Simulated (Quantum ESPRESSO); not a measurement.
**A series of single points on Zn**

System: Zn (Im-3m, 1 atom in the cell).
Method: Kohn-Sham DFT of a periodic cell, PBE, SSSP 1.3 efficiency PBE, no spin polarisation (Quantum ESPRESSO 7.5).

The 7 runs differ only in the geometry, by an even scaling of the cell at fixed fractional positions. The structure derives from a Materials Project entry.

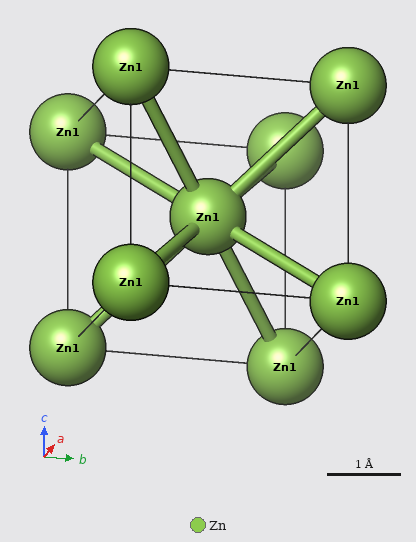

Figure 1. The structure of run 4 (ball-and-stick view of the cell 2 times as large as that of the calculation, set on its symmetry axes, seen at an oblique angle; atoms are numbered from 1 in the order of the input).

### The input of run 4
```
&CONTROL
  calculation = 'scf'
  prefix = 'pwscf'
  outdir = './tmp'
  pseudo_dir = './pseudo'
  tprnfor = .true.
  tstress = .true.
  disk_io = 'low'
/
&SYSTEM
  ibrav = 0
  nat = 1
  ntyp = 1
  ecutwfc = 55
  ecutrho = 440
  nbnd = 16
  occupations = 'smearing'
  smearing = 'fd'
  degauss = 0.00367493
/
&ELECTRONS
  conv_thr = 2d-10
  electron_maxstep = 120
  mixing_beta = 0.5
/
ATOMIC_SPECIES
Zn    65.3800 Zn_pbe_v1.uspp.F.UPF
CELL_PARAMETERS angstrom
  -1.5690370000    1.5690370000    1.5690370000
   1.5690370000   -1.5690370000    1.5690370000
   1.5690370000    1.5690370000   -1.5690370000
ATOMIC_POSITIONS crystal
Zn     0.0000000000    0.0000000000    0.0000000000
K_POINTS automatic
12 12 12 0 0 0
```

### File pp_density.in of run 4
```
&INPUTPP
  prefix = 'pwscf'
  outdir = './tmp'
  filplot = 'density.dat'
  plot_num = 0
/
&PLOT
  nfile = 1
  filepp(1) = 'density.dat'
  iflag = 3
  output_format = 6
  fileout = 'density.cube'
/
```

### File pp_potential.in of run 4
```
&INPUTPP
  prefix = 'pwscf'
  outdir = './tmp'
  filplot = 'potential.dat'
  plot_num = 11
/
&PLOT
  nfile = 1
  filepp(1) = 'potential.dat'
  iflag = 3
  output_format = 6
  fileout = 'potential.cube'
/
```

Command:
```bash
OMP_NUM_THREADS=1 pw.x -in pw.in > pw.out
OMP_NUM_THREADS=1 pp.x -in pp_density.in > pp_density.out
OMP_NUM_THREADS=1 pp.x -in pp_potential.in > pp_potential.out
```

Run 2 has the same physical settings and fractional positions; its lattice vectors (Å) are:
```
  -1.547831    1.547831    1.547831
   1.547831   -1.547831    1.547831
   1.547831    1.547831   -1.547831
```

### Results, with one run withheld

```tsv
run	volume per atom (Å³)	free energy per atom, from the lowest run given (meV)	pressure (GPa)
1	14.524	10.34	3.86
2	14.833	?	?
3	15.142	0.71	0.77
4	15.451	0.00	−0.51
5	15.760	1.63	−1.65
6	16.069	5.33	−2.65
7	16.378	10.84	−3.52
```

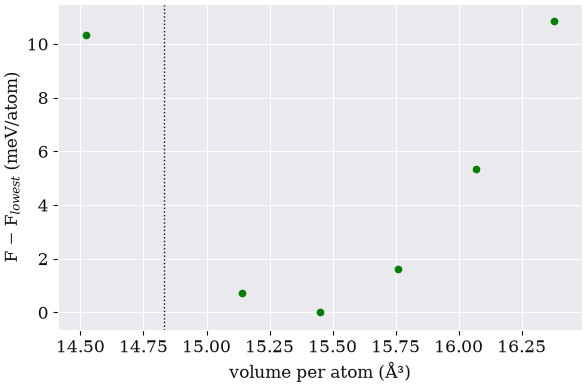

Figure 2. Free energy per atom of the runs given; the dotted line marks run 2.

Fit the runs given and predict run 2.

A cubic polynomial in V^(−2/3) (the Birch–Murnaghan form), fitted to the 6 runs given, misses them by at most 0.01 meV per atom. With x = V^(−2/3) − 0.16063 Å⁻², it reads F = 0.22161 − 525.43 x + 2.5231e+05 x² + 8.2274e+05 x³ (meV per atom). At run 2 it gives 4.04 meV per atom, and the run itself gives 4.05. The slope of the fit gives a pressure −dF/dV of 2.47 GPa there, and the run prints 2.21 GPa. The two needn't agree exactly: the fit is approximate, and the printed stress carries an error of its own. The fit has its minimum at 15.384 Å³ per atom, where V d²F/dV² gives 61.7 GPa: the bulk modulus at this level, since symmetry fixes the shape and the positions.

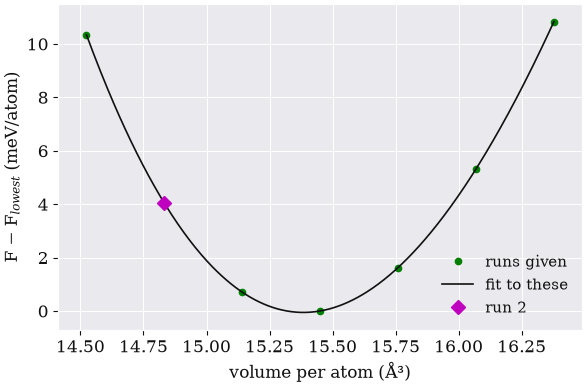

Figure 3. The fit and the withheld run.

### Some lines of the output (run 2)
```
[...]
     unit-cell volume          =     100.0985 (a.u.)^3
     number of k points=    72  Fermi-Dirac smearing, width (Ry)=  0.0037
     total energy              =    -461.53643710 Ry
     total energy              =    -461.54503137 Ry
     total energy              =    -461.54778333 Ry
     total energy              =    -461.54780006 Ry
     total energy              =    -461.54780555 Ry
     total energy              =    -461.54780687 Ry
     the Fermi energy is    14.0611 ev
!    total energy              =    -461.54780687 Ry
     The total energy is F=E-TS. E is the sum of the following terms:
     Computing stress (Cartesian axis) and pressure
          total   stress  (Ry/bohr**3)                   (kbar)     P=       22.13
```

Cost: 7 timed runs behind this (PBE single point) took 17 to 20 s of wall time each (median 18 s), on one thread of Intel Xeon Platinum 8488C (Sapphire Rapids). The hosts were shared with other jobs.
